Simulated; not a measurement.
The calculation's input:

```
crystal:
  lattice:
    - [1.397592124, -2.5262146454, 0.0]
    - [1.397592124, 2.5262146454, 0.0]
    - [0.0, 0.0, 5.2992283745]
  atoms:
    - { symbol: Ge, position: [0.5002627511, 0.4997372489, 0.25] }
    - { symbol: Ge, position: [0.4997372489, 0.5002627511, 0.75] }
basis:
  ecutwfc: 500
kpoints:
  mp_grid: { grid: [26, 26, 12] }
hamiltonian:
  xc: r2scan
scf:
  occupations: { method: gaussian, width: 0.15 }
output:
  forces: true
  stress: true
  eigenvalues: true
  write_density: true
  write_potential: true
  elf: true
  volumetric_format: npy
```

Launched as:

```sh
dft run input.yaml --threads 1 --pin off --max-ram 2560MiB --backend cpu --events-out ev --progress --plain --runs-dir out
```

Space group Cmmm (the run itself found Cmcm); a cell that goes back to a database of computed crystals (as listed there, or changed since), not necessarily the ambient phase.

Computed with an electronic-structure code, DFT r2SCAN, scalar-relativistic, plane waves, PAW.

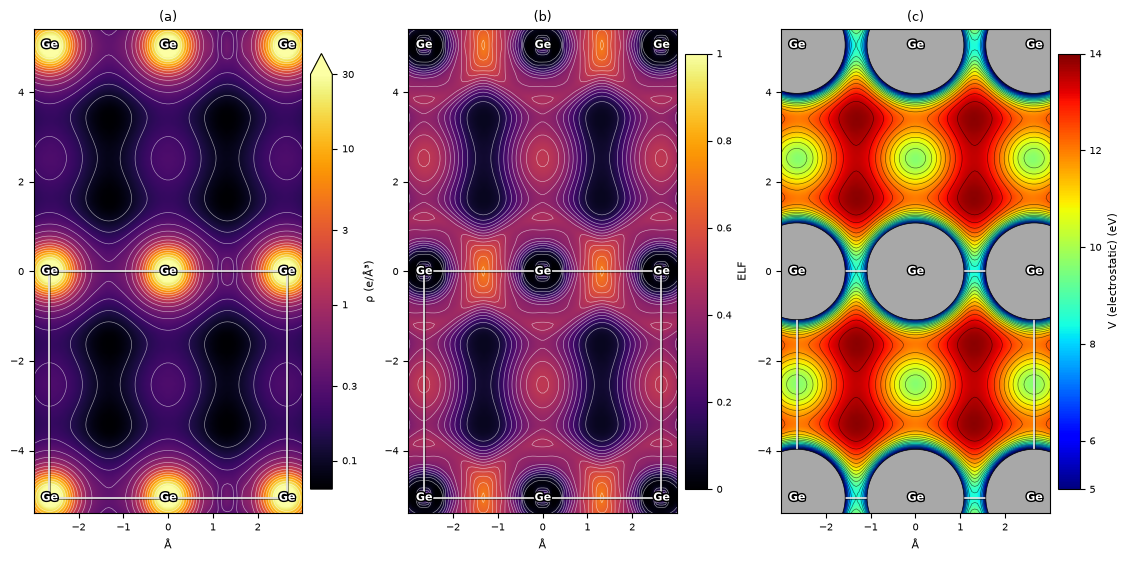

Ge. (a) valence electron density; (b) ELF; (c) electrostatic potential energy of an electron on the (110) plane of the calculation cell. Grey discs cover the atomic cores in the potential map.

In a PAW calculation such maps are meaningful between the atoms, not at the nuclei.

Q: Interpret the plot.

A: The section cuts through Ge sites.
Ge–Ge (2.65 Å): ρ at the midpoint is about 0.44 e/Å³; the ELF peaks at about 0.70 between the atoms.
Between the atoms the lowest density in this plane is 0.07 e/Å³.
Outside the cores the potential energy rises away from the atoms and is highest about 2.1 Å from the nearest atoms; its zero is arbitrary.

Q: Metal or insulator at this level of theory?

A: It is metallic or semimetallic at this level of theory: no gap opens.

The r2SCAN single point behind this (2 atoms in its input) took 32 s of wall time on one thread of AMD EPYC 9R45 (Zen 5), with a peak memory of 1.2 GiB. The host was shared, so the time is rough. The program was a development build.
